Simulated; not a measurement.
Consider SbAs.

```yaml
crystal:
  lattice:
    - [4.02550, 0.00000, 0.00000]
    - [2.01275, 3.48618, 0.00000]
    - [2.01275, 1.16206, 3.61233]
  atoms:
    - { symbol: Sb, position: [0.41688, 0.56085, 0.50000] }
    - { symbol: As, position: [0.00000, 0.00000, 0.00000] }
```

Space group P1; changed on purpose from its base cell (all Sb atoms moved -0.300 Å, as atom 1 along Cartesian [1 -1 0]); computed pressure about −2 GPa in this cell.

Level of theory: DFT PBEsol, scalar-relativistic, plane waves, PAW.

What can the converged valence pseudo-density and electron localisation function tell about the bonding?

Sb–As (2.72 Å): ρ at the midpoint is about 0.4 e/Å³; the ELF peaks at about 0.70 between the atoms.
Sb–As (2.79 Å): ρ is about 0.36 e/Å³ halfway; the ELF peaks at about 0.70 between the atoms.
Sb–As (3.12 Å): ρ is about 0.2 e/Å³ halfway; the ELF is about 0.40 at the midpoint.

Does the calculation give a band gap?

It has no gap at the Fermi level at this level of theory.

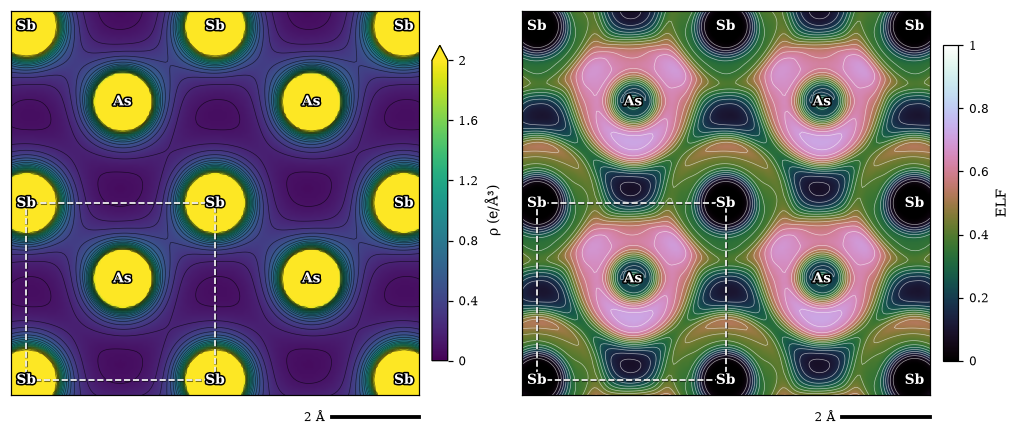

Computed valence pseudo-density and electron localisation function on the (110) plane of the conventional cell, in this order. 

The density is the valence pseudo-density of a PAW calculation; it isn't the true density close to the nuclei.

The PBEsol single point behind this (2 atoms in its input) took 1.8 min of wall time on one thread of Arm Neoverse V1, with a peak memory of 1 GiB. Launch command: `dft run input.yaml --threads 1 --pin off --max-ram 2560MiB --backend cpu --events-out ev --progress --plain --runs-dir out`. The host was shared, and the program was a development build.
